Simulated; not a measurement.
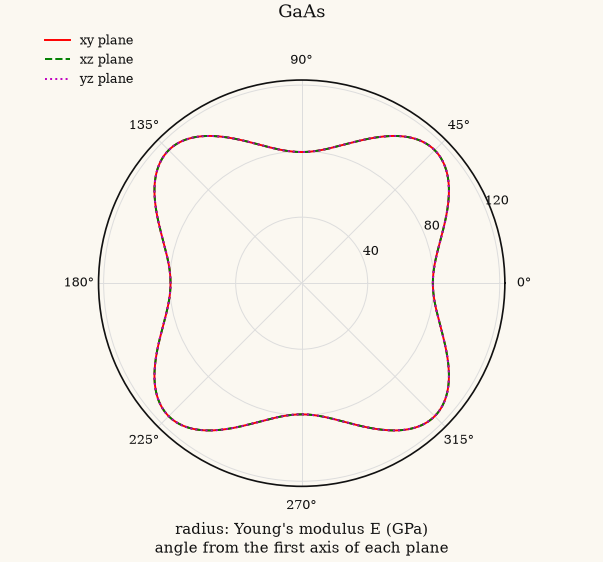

The picture above shows the Young's modulus as a function of direction in the xy, xz and yz planes for GaAs, space group F-43m (No. 216).

The given structure:
```xyz
2
Lattice="0.0000 2.8268 2.8268 2.8268 0.0000 2.8268 2.8268 2.8268 0.0000" Properties=species:S:1:pos:R:3 pbc="T T T"
As    4.2403    4.2403    4.2403
Ga    0.0000    0.0000    0.0000
```

Calculation: plane-wave DFT, no spin polarisation; elastic constants in Voigt order on the axes of the given cell. Level: PBE.

k mesh 6×6×6; occupations fixed; potentials built-in PAW; wave cutoff 420 eV; density cutoff 1680 eV; program settings xc grid level 2, xc grid task forces.

This calculation gives: bulk modulus 76.3 GPa, shear modulus 43.1 GPa, least Young's modulus over all directions 79.5 GPa and largest 133.3 GPa.

Now Ga is replaced by B on all its sites, which gives BAs in the same structure (cell of 13.63 Å³/atom against 22.59). What happens?

The bulk modulus rises from 76.3 to 142.8 GPa (+87 %), the shear modulus rises from 43.1 to 129.4 GPa (+200 %), the least Young's modulus over all directions rises from 79.5 to 249.7 GPa (+214 %) and the largest rises from 133.3 to 334.2 GPa (+151 %).

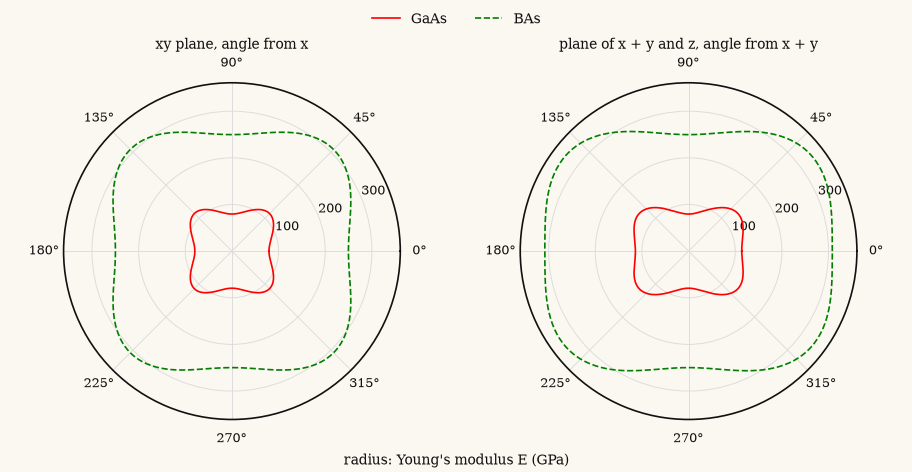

The two results together.

For GaAs, limits of the calculation: cell stressed by over 3 GPa.

Of two timed runs behind this (PBE elastic-constant; inputs of 2 atoms), the shorter took 13 s of wall time and the longer 54 s, on 2 threads of Intel Xeon at 2.5 GHz (Skylake/Cascade Lake) or Intel Xeon at 2.7 GHz. Launch command: `dft run input.yaml --threads 2 --pin off --max-ram 5632MiB --backend cpu --events-out ev --progress --plain --runs-dir out`. The hosts were shared with other jobs. The program was a development build.
